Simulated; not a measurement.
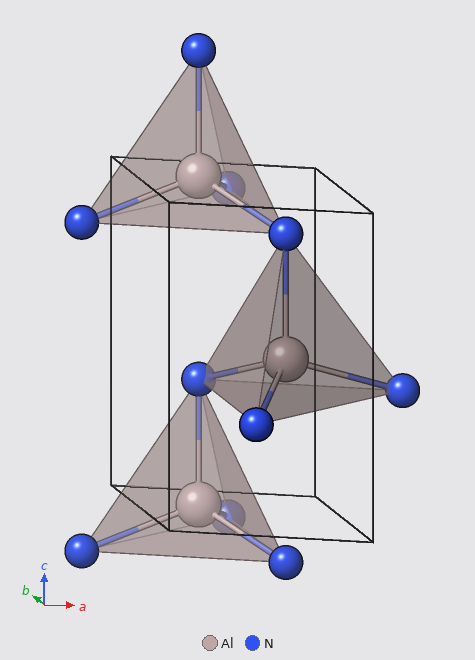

Polyhedral representation of a periodic structure, projected from a general direction. One conventional unit cell is framed, with atoms on its boundary repeated. A few atoms beyond the faces are included. Cell: a = 3.130 Å, b = 3.130 Å, c = 5.018 Å, α = 90.00°, β = 90.00°, γ = 120.00°.

Its composition is AlN. The atoms follow space group P6_3mc (No. 186); the Bravais lattice is primitive hexagonal. Type of structure: wurtzite. One cell contains 2 Al, 2 N, 4 atoms in all. The polyhedra are AlN4 tetrahedra; they share corners. Around each Al lie four N in a tetrahedral arrangement at about 1.9 Å. Around each N lie four Al in a tetrahedral arrangement at about 1.9 Å. The bonds build a three-dimensional framework.

The structure was taken from a structure listed in the Materials Project. Earlier steps of the study may have refined or changed the cell and positions. The program was used for an electronic-structure calculation on it.

A run of the calculation behind this (4 atoms in its input) took 2.1 s on 4 threads of Arm Neoverse V1, with a peak memory of 0.35 GiB. The host was shared with other jobs. The program was a development build.
